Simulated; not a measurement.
**From TiSi2 to TiGe2**

System: TiSi2 (6 atoms in the cell).
Method of run A: DFT r2SCAN, scalar-relativistic, plane waves, PAW, no spin polarisation.
System of run B: TiGe2 (6 atoms in the cell).

On run A: The structure was made by swapping elements on the sites of another compound; it need not be a known phase. On run B: The structure derives from an entry of the Crystallography Open Database. Text and figures count atoms from 1; the logs count them from 0 in places.

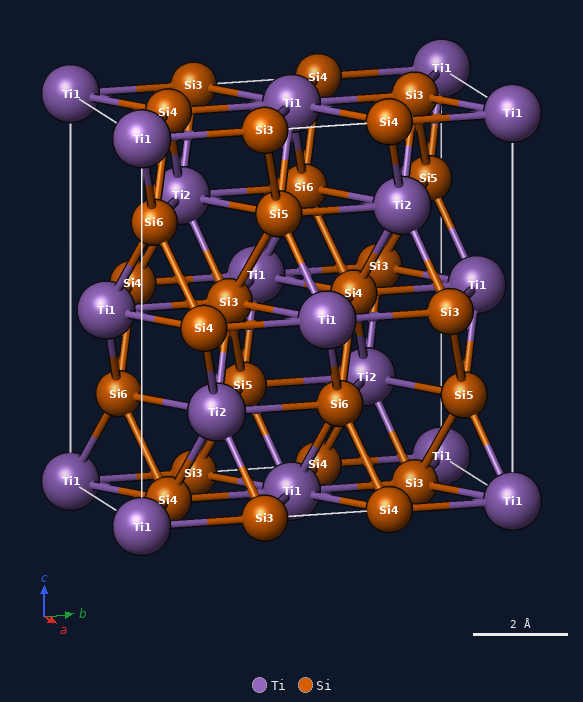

Figure 1. The structure as given in the input (ball-and-stick view of the cell 4 times as large as that of the calculation, set on its symmetry axes, seen slightly off an axis; atoms are numbered from 1 in the order of the input). An atom can appear more than once, as a periodic image.

## Input file, run A
```yaml
crystal:
  lattice:
    - [0.0, 4.2433377639, 4.1779209226]
    - [2.4396053985, 0.0, 4.1779209226]
    - [2.4396053985, 4.2433377639, 0.0]
  atoms:
    - { symbol: Ti, position: [0.0, 0.0, 0.0] }
    - { symbol: Ti, position: [0.25, 0.25, 0.25] }
    - { symbol: Si, position: [0.6678956265, 0.6678956265, 0.3321043735] }
    - { symbol: Si, position: [0.3321043735, 0.3321043735, 0.6678956265] }
    - { symbol: Si, position: [0.5821043735, 0.5821043735, 0.9178956265] }
    - { symbol: Si, position: [0.9178956265, 0.9178956265, 0.5821043735] }
basis:
  ecutwfc: 500
kpoints:
  mp_grid: { grid: [10, 10, 10] }
hamiltonian:
  xc: r2scan
scf:
  occupations: { method: gaussian, width: 0.1 }
output:
  forces: true
  stress: true
  eigenvalues: true
relax:
  adjacent_minimum: "off"
  f_tol: 0.01
  max_steps: 60
  cell: { stress_tol: 0.1 }
```

Command:
```bash
dft run input.yaml --threads 2 --pin off --max-ram 5120MiB --backend cpu --events-out ev --progress --plain --runs-dir out
```

Hardware: 2 threads of Intel Xeon @ 2.50GHz (Skylake/Cascade Lake), 189 GiB of memory available, shared host.

## Output, shortened to warnings, some set-up lines, iterations and results (run A)
```
Basis set: ecut = 500 eV, 2185 PW (Γ), exchange–correlation on 180×144×144 points (64 copies of the dense FFT grid, shifted against one another)
Symmetry: 8 space group operations
k-points: 171 of 1000
Initial density: superposition of atomic densities (neutral atoms: chi_scale 0, normalization atom), corrected by the library's trained network
[...]
SCF iter   1: F=—  HF=-7568.000914 eV  |F-HF|=—  |Δ(HF+E_count)|=         —  Δρ=9.52e-3  dr2=6.89e-2  dr2_τ=4.50e-2  ethr=1.77e-3  ⟨swp⟩=6.1  Hψ=22187  notcnv=0
SCF iter   2: F=—  HF=-7568.110924 eV  |F-HF|=—  |Δ(HF+E_count)|=   1.10e-1  Δρ=3.91e-3  dr2=1.24e-2  dr2_τ=1.13e-3  ethr=1.72e-4  ⟨swp⟩=2.0  Hψ=9693  notcnv=0  defer=240
SCF iter   3: F=—  HF=-7568.111876 eV  |F-HF|=—  |Δ(HF+E_count)|=   9.52e-4  Δρ=2.40e-3  dr2=4.48e-3  dr2_τ=7.93e-5  ethr=3.10e-5  ⟨swp⟩=1.0  Hψ=4206  notcnv=0  defer=240
SCF iter   4: F=—  HF=-7568.112024 eV  |F-HF|=—  |Δ(HF+E_count)|=   1.48e-4  Δρ=1.05e-3  dr2=8.30e-4  dr2_τ=1.95e-5  ethr=1.12e-5  ⟨swp⟩=2.0  Hψ=6270  notcnv=0  defer=240
SCF iter   5: F=—  HF=-7568.112060 eV  |F-HF|=—  |Δ(HF+E_count)|=   3.62e-5  Δρ=2.13e-4  dr2=4.24e-5  dr2_τ=1.02e-6  ethr=2.08e-6  ⟨swp⟩=2.8  Hψ=7368  notcnv=0  defer=240
[... 40 lines ...]
SCF iter   3: F=—  HF=-7568.186158 eV  |F-HF|=—  |Δ(HF+E_count)|=   2.32e-7  Δρ=5.11e-6  dr2=2.72e-8  dr2_τ=2.05e-9  ethr=2.39e-10  ⟨swp⟩=2.1  Hψ=6741  notcnv=0
SCF iter   4: F=—  HF=-7568.186158 eV  |F-HF|=—  |Δ(HF+E_count)|=   1.48e-9  Δρ=1.09e-6  dr2=7.48e-10  dr2_τ=2.10e-10  ethr=6.79e-11  ⟨swp⟩=3.0  Hψ=8003  notcnv=0
SCF iter   5: F=-7568.186158 eV  HF=-7568.186158 eV  |F-HF|=6.00e-11  |Δ(HF+E_count)|=  8.24e-10  Δρ=3.46e-7  dr2=1.46e-10  dr2_τ=7.61e-12  ethr=1.00e-12  ⟨swp⟩=5.0  Hψ=16654 …
SCF 7 converged in 5 iterations: F = -7568.186158 eV  dr2 = 1.46e-10
relax step   7: F+E_penalty+E_count = -7568.18615793 eV  Δ(F+E_penalty+E_count) = +6.137e-4 eV  max|allowed force component| = 3.861e-5 eV/Å  Δτ_max = 0.0000 Å  P = -0.004 …
basis re-selected at this cell: Δ(F+E_penalty+E_count) = +6.137e-4 eV, ΔP = -0.005 GPa vs the last step (what re-selecting the basis moved, of the pressure what is left beyond the Pulay correction that the steps carried, after the strain that the cell walked since its last selection, with what the …
SCF converged after 5 iterations
Free energy (F): -7568.186158 eV
Harris-Foulkes:  -7568.186158 eV  (|F-HF|=6.00e-11)
Internal energy: -7568.175935 eV  (E = F + TS)
E sigma→0 (E₀):  -7568.181047 eV
Entropy (-TS):   -0.010222 eV (-1.704 meV/atom)
Fermi energy:    12.687926 eV
--- Per-component energies (eV) ---
  E_band       = -244.570866
  E_kinetic    = 720.514256
  E_local      = -2014.354813  (includes V_loc(G=0)·N_el)
  E_nonlocal   = 111.468577
  E_hartree    = 879.224081
  E_xc         = -399.419062
  E_vxc        = -476.763957  (∫ρ·V_xc dr)
  E_paw        = -4191.498954  (= ΣΔE_a)
  E_vpaw       = -370.870526  (= ΣTr[D̂ρ^β])
  E_aug_tail   = 0.000202  (compensation charges beyond the density's cutoff)
  E_vtau       = 26.987738  (kinetic-family band-sum trace: ∫τ·v_τ [+ j·A + Jᵃ·Aᵃ] dr)
  E_ewald      = -2673.297576
  E_core_change = -0.812646  (= ΣΔE_core)
  E_smearing   = -0.010222  (= −TS)
  E_closure    = -0.000000  (closes the sum)
  Σ components = -7568.186158   (vs F -7568.186158, Δ=0.00e0)
--- Forces (eV/Å), atoms counted from 1 ---
  atom   1  Ti     0.00000000     0.00000000     0.00000000
  atom   2  Ti     0.00000000     0.00000000     0.00000000
  atom   3  Si     0.00000000     0.00000000    -0.00003861
  atom   4  Si     0.00000000     0.00000000     0.00003861
  atom   5  Si     0.00000000     0.00000000     0.00003861
  atom   6  Si     0.00000000     0.00000000    -0.00003861
  max |Σ_I F_I| component: 3.47e-18 eV/Å
--- Stress (GPa, compression-positive) ---
       -0.007786       0.000000       0.000000
        0.000000      -0.002130       0.000000
        0.000000       0.000000      -0.000780
  P = ⅓ Tr σ = -0.0036 GPa (-0.036 kbar)
--- Relaxed structure (6 steps of the walk, 6 accepted, 1 SCFs on fresh bases) ---
  F+E_penalty+E_count = -7568.18615793 eV   max|allowed force component| = 3.861e-5 eV/Å   (the final SCF, on the basis selected at the relaxed cell)
  cell:  # Å, volume = 83.7955 Å³
    - [0.0, 4.258143000380635, 4.116159504920789]
[...]
```

The input of run B differs as follows (lines with − go, lines with + come):
```diff
-    - [0.0, 4.2433377639, 4.1779209226]
-    - [2.4396053985, 0.0, 4.1779209226]
-    - [2.4396053985, 4.2433377639, 0.0]
+    - [0.0, 4.297, 4.432]
+    - [2.515, 0.0, 4.432]
+    - [2.515, 4.297, 0.0]
-    - { symbol: Si, position: [0.6678956265, 0.6678956265, 0.3321043735] }
-    - { symbol: Si, position: [0.3321043735, 0.3321043735, 0.6678956265] }
-    - { symbol: Si, position: [0.5821043735, 0.5821043735, 0.9178956265] }
-    - { symbol: Si, position: [0.9178956265, 0.9178956265, 0.5821043735] }
+    - { symbol: Ge, position: [0.667, 0.667, 0.333] }
+    - { symbol: Ge, position: [0.333, 0.333, 0.667] }
+    - { symbol: Ge, position: [0.583, 0.583, 0.917] }
+    - { symbol: Ge, position: [0.917, 0.917, 0.583] }
+  write_density: true
+  write_potential: true
+  elf: true
+  volumetric_format: npy
-  f_tol: 0.01
-  max_steps: 60
-  cell: { stress_tol: 0.1 }
+  f_tol: 0.005
+  max_steps: 80
+  cell: { stress_tol: 0.05 }
```

Predict how the results change.

The total energies belong to different systems, so their difference says nothing on which is more stable or more accurate. The volume per atom goes from 13.97 to 15.82 Å³. The SCF takes 38 iterations over all geometry steps against 36. On the same kind of shared host run B took about 1.7 times as long.

## Output, shortened to warnings, some set-up lines, iterations and results (run B)
```
Basis set: ecut = 500 eV, 2419 PW (Γ), exchange–correlation on 192×160×160 points (64 copies of the dense FFT grid, shifted against one another)
Symmetry: 8 space group operations
k-points: 171 of 1000
Initial density: superposition of atomic densities (neutral atoms: chi_scale 0, normalization atom), corrected by the library's trained network
[...]
SCF iter   1: F=—  HF=-22222.602758 eV  |F-HF|=—  |Δ(HF+E_count)|=         —  Δρ=1.47e-2  dr2=2.69e-1  dr2_τ=2.93e-2  ethr=1.77e-3  ⟨swp⟩=5.7  Hψ=32595  notcnv=0  defer=15
SCF iter   2: F=—  HF=-22222.678618 eV  |F-HF|=—  |Δ(HF+E_count)|=   7.59e-2  Δρ=3.83e-3  dr2=6.70e-3  dr2_τ=4.65e-3  ethr=3.36e-4  ⟨swp⟩=2.0  Hψ=17122  notcnv=0  defer=304
SCF iter   3: F=—  HF=-22222.682014 eV  |F-HF|=—  |Δ(HF+E_count)|=   3.40e-3  Δρ=2.36e-3  dr2=2.30e-3  dr2_τ=2.26e-4  ethr=8.37e-6  ⟨swp⟩=2.0  Hψ=15074  notcnv=0  defer=304
SCF iter   4: F=—  HF=-22222.684327 eV  |F-HF|=—  |Δ(HF+E_count)|=   2.31e-3  Δρ=2.77e-4  dr2=4.98e-5  dr2_τ=3.05e-6  ethr=2.88e-6  ⟨swp⟩=2.0  Hψ=15077  notcnv=0  defer=304
SCF iter   5: F=—  HF=-22222.684424 eV  |F-HF|=—  |Δ(HF+E_count)|=   9.75e-5  Δρ=1.07e-4  dr2=1.09e-5  dr2_τ=1.86e-7  ethr=6.22e-8  ⟨swp⟩=2.0  Hψ=13409  notcnv=0  defer=304
[... 40 lines ...]
SCF iter   4: F=—  HF=-22222.762534 eV  |F-HF|=—  |Δ(HF+E_count)|=   6.82e-8  Δρ=1.65e-6  dr2=2.09e-9  dr2_τ=2.32e-10  ethr=8.12e-12  ⟨swp⟩=2.0  Hψ=14709  notcnv=0
SCF iter   5: F=—  HF=-22222.762534 eV  |F-HF|=—  |Δ(HF+E_count)|=   2.76e-9  Δρ=6.99e-7  dr2=4.48e-10  dr2_τ=3.27e-11  ethr=2.61e-12  ⟨swp⟩=2.0  Hψ=14686  notcnv=0
SCF iter   6: F=-22222.762534 eV  HF=-22222.762534 eV  |F-HF|=7.28e-12  |Δ(HF+E_count)|=  3.57e-10  Δρ=2.40e-7  dr2=5.50e-11  dr2_τ=3.29e-12  ethr=1.00e-12  ⟨swp⟩=3.1  …
SCF 6 converged in 6 iterations: F = -22222.762534 eV  dr2 = 5.50e-11
relax step   6: F+E_penalty+E_count = -22222.76253429 eV  Δ(F+E_penalty+E_count) = +4.116e-4 eV  max|allowed force component| = 4.869e-3 eV/Å  Δτ_max = 0.0000 Å  P = -0.010 …
basis re-selected at this cell: Δ(F+E_penalty+E_count) = +4.116e-4 eV, ΔP = -0.006 GPa vs the last step (what re-selecting the basis moved, of the pressure what is left beyond the Pulay correction that the steps carried, after the strain that the cell walked since its last selection, with what the …
SCF converged after 6 iterations
Free energy (F): -22222.762534 eV
Harris-Foulkes:  -22222.762534 eV  (|F-HF|=7.28e-12)
Internal energy: -22222.753199 eV  (E = F + TS)
E sigma→0 (E₀):  -22222.757867 eV
Entropy (-TS):   -0.009335 eV (-1.556 meV/atom)
Fermi energy:    13.944721 eV
--- Per-component energies (eV) ---
  E_band       = -649.610374
  E_kinetic    = 995.967194
  E_local      = -9546.025695  (includes V_loc(G=0)·N_el)
  E_nonlocal   = 1693.097884
  E_hartree    = 4188.202552
  E_xc         = -467.362078
  E_vxc        = -545.235114  (∫ρ·V_xc dr)
  E_paw        = -10247.617713  (= ΣΔE_a)
  E_vpaw       = -1657.959450  (= ΣTr[D̂ρ^β])
  E_aug_tail   = 0.000250  (compensation charges beyond the density's cutoff)
  E_vtau       = 34.139303  (kinetic-family band-sum trace: ∫τ·v_τ [+ j·A + Jᵃ·Aᵃ] dr)
  E_ewald      = -8834.165616
  E_core_change = -4.849977  (= ΣΔE_core)
  E_smearing   = -0.009335  (= −TS)
  E_closure    = -0.000000  (closes the sum)
  Σ components = -22222.762534   (vs F -22222.762534, Δ=0.00e0)
--- Forces (eV/Å), atoms counted from 1 ---
  atom   1  Ti     0.00000000     0.00000000     0.00000000
  atom   2  Ti    -0.00000000     0.00000000     0.00000000
  atom   3  Ge     0.00000000     0.00000000    -0.00486894
  atom   4  Ge     0.00000000     0.00000000     0.00486894
  atom   5  Ge     0.00000000     0.00000000     0.00486894
  atom   6  Ge     0.00000000     0.00000000    -0.00486894
  max |Σ_I F_I| component: 0.00e0 eV/Å
--- Stress (GPa, compression-positive) ---
       -0.030733       0.000000       0.000000
        0.000000       0.016219       0.000000
        0.000000       0.000000      -0.016605
  P = ⅓ Tr σ = -0.0104 GPa (-0.104 kbar)
--- Relaxed structure (5 steps of the walk, 5 accepted, 1 SCFs on fresh bases) ---
[...]
```

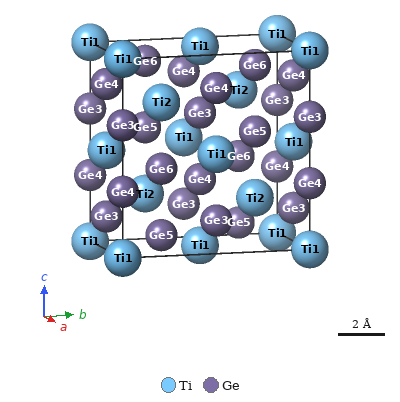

Figure 2. The input structure of run B (spheres-only view of the cell 4 times as large as that of the calculation, set on its symmetry axes, seen slightly off an axis; atoms are numbered from 1 in the order of the input). An atom can appear more than once, as a periodic image.

## The two runs side by side

| quantity | run A | run B |
| --- | --- | --- |
| outcome | converged | converged |
| free energy per atom (eV) | −1261.3644 | −3703.7938 |
| energy per atom, smearing taken to zero (eV) | −1261.3635 | −3703.7930 |
| gap on the mesh (eV) | 0.00 | 0.00 |
| pressure (GPa) | 0.00 | −0.01 |
| volume per atom (Å³) | 13.97 | 15.82 |
| largest force (eV/Å) | 0.000 | 0.005 |
| SCF iterations | 36 | 38 |
| irreducible k-points | 171 | 171 |
| wall time (shared host) | 5.5 min | 9.4 min |
